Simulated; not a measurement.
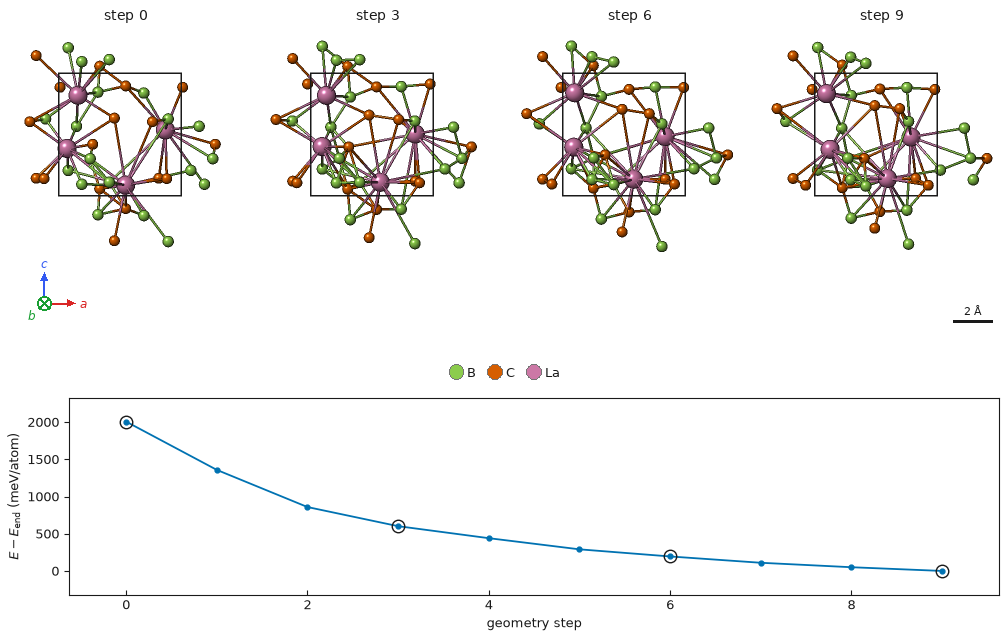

Frames of a relaxation of an amorphous cell of composition LaB2C2 (coarse preliminary run), marked on the history of the run. A ball-and-stick model of the cell of the calculation, seen along the b axis.

Level of theory: DFT PBE, scalar-relativistic, plane waves, PAW.

Input
```yaml
crystal:
  lattice:
    - [6.3101101355, 0.0, 0.0]
    - [0.0, 6.3101101355, 0.0]
    - [0.0, 0.0, 6.3101101355]
  atoms:
    - { symbol: B, position: [0.2573023476, 0.7113623928, 0.303011104] }
    - { symbol: B, position: [0.8936265137, 0.3116197606, 0.6271305778] }
    - { symbol: B, position: [0.1894214733, 0.0338042949, 0.0942910876] }
    - { symbol: B, position: [0.4130254571, 0.759746492, 0.1109755215] }
    - { symbol: B, position: [0.1461786816, 0.5329273479, 0.5669662119] }
    - { symbol: B, position: [0.3209567092, 0.5446329214, 0.8460955528] }
    - { symbol: B, position: [0.6953103905, 0.743513118, 0.8389255677] }
    - { symbol: B, position: [0.0787100186, 0.443439606, 0.2072593164] }
    - { symbol: C, position: [0.8173802373, 0.1207646836, 0.1434135743] }
    - { symbol: C, position: [0.4553076885, 0.2759875911, 0.6337642606] }
    - { symbol: C, position: [0.5471839874, 0.604912158, 0.8960717096] }
    - { symbol: C, position: [0.7654805996, 0.1126039338, 0.6044779346] }
    - { symbol: C, position: [0.0116421794, 0.7225916193, 0.8853517701] }
    - { symbol: C, position: [0.2779300761, 0.8904869704, 0.4205435791] }
    - { symbol: C, position: [0.881892658, 0.8174298037, 0.1404106709] }
    - { symbol: C, position: [0.3350254954, 0.612027641, 0.0574071203] }
    - { symbol: La, position: [0.5466206855, 0.3032755739, 0.087291998] }
    - { symbol: La, position: [0.0690025348, 0.1236123196, 0.3862284371] }
    - { symbol: La, position: [0.1582893749, 0.2286935079, 0.8203257555] }
    - { symbol: La, position: [0.8708667676, 0.8150421727, 0.5371130626] }
basis:
  ecutwfc: 420
kpoints:
  mp_grid: { grid: [1, 1, 1] }
hamiltonian:
  xc: pbe
scf:
  occupations: { method: gaussian, width: 0.1 }
  convergence: { dr2_threshold: 0.0001 }
output:
  forces: true
  stress: false
  eigenvalues: true
relax:
  adjacent_minimum: "off"
  f_tol: 0.3
  max_steps: 10
```

Command:
```bash
dft run input.yaml --threads 8 --pin off --max-ram 14336MiB --backend cpu --events-out ev --progress --plain --runs-dir out
```

What happens along the run?

The relaxation stopped without meeting its thresholds, so the last structure isn't shown to be converged. It used up its limit of 10 steps. After 9 geometry steps the energy has fallen by 2006 meV per atom. Largest force component: 27 eV/Å at the start, 2 eV/Å at the end. The largest move is that of C14, 1.09 Å roughly along [1 0 −1]. Largest moves by element: C 1.09 Å, B 0.98 Å, La 0.69 Å. The cell doesn't change. Among the contacts that change: C14–La20 2.714 → 4.095 Å, C14–La20 (another image) 3.843 → 2.702 Å, C12–La18 2.360 → 3.446 Å, C12–La20 2.037 → 3.086 Å. New near contacts form: B3–B4 (2.23 → 1.68 Å), B3–C14 (2.32 → 1.45 Å), B7–C13 (2.02 → 1.49 Å), B8–C16 (2.15 → 1.55 Å). Near contacts open: C14–La20 (2.71 → 4.09 Å). Bond angles that change, for instance: B4–C16–B6 125.0° → 74.2°, B7–C11–La17 134.6° → 89.4°, B4–B1–C14 101.4° → 58.0°. Cost: 5.9 s on 8 threads of Arm Neoverse V1, on a shared host, peak memory 0.42 GiB. From step 0 to 3: C atoms move most (0.49 Å), energy −1405 meV per atom. From step 3 to 6: C atoms move most (0.48 Å), energy −407 meV per atom. From step 6 to 9: B8 moves most (0.51 Å), energy −195 meV per atom.

Limits of the set-up: the periodic images lie only 6.3 Å apart, so the values are limited by the cell's size.
